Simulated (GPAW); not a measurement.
System: fluorite-type NiSi$_{2}$, space group Fm-3m (No. 225), 3 atoms in the primitive cell.

```xyz
3
Lattice="0.0000 2.7030 2.7030 2.7030 0.0000 2.7030 2.7030 2.7030 0.0000" Properties=species:S:1:pos:R:3 pbc="T T T"
Ni    0.0000    0.0000    0.0000
Si    4.0545    4.0545    4.0545
Si    1.3515    1.3515    1.3515
```

Computed with GPAW: BLYP, PAW data sets generated in the run's folder for this functional, collinear spin, ferromagnetic start that ends with little or no moment, no spin-orbit coupling, 9×9×9 k mesh, 600 eV cutoff, Fermi-Dirac smearing of 0.05 eV.

What will the band structure look like? The path is Γ–X–W–K–Γ–L–U–W–L–K|U–X.

A metal: 3 bands cross the Fermi level along this path. Bands cross the Fermi level on Γ–X, X–W, K–Γ, Γ–L and U–X, and not on W–K, L–U, U–W, W–L and L–K. At Γ the nearest levels lie 0.61 eV below and 1.75 eV above the Fermi level.

The cell is at 12 GPa in this functional. Bands are joined in order of energy, so crossings between the computed points show as kinks or gaps.

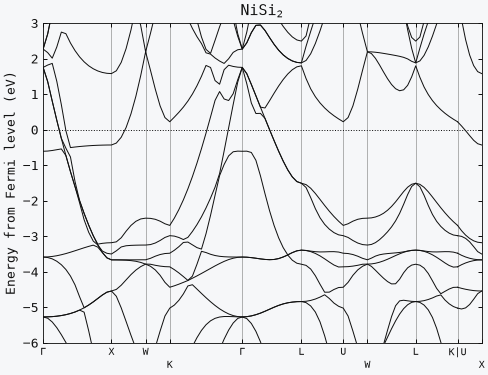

Band structure. Energies are counted from the Fermi level.

Cost: the BLYP band structure behind this (3 atoms in its input) took 2.6 min of wall time on one thread of Arm Neoverse V2. The host was shared, so the time is rough.
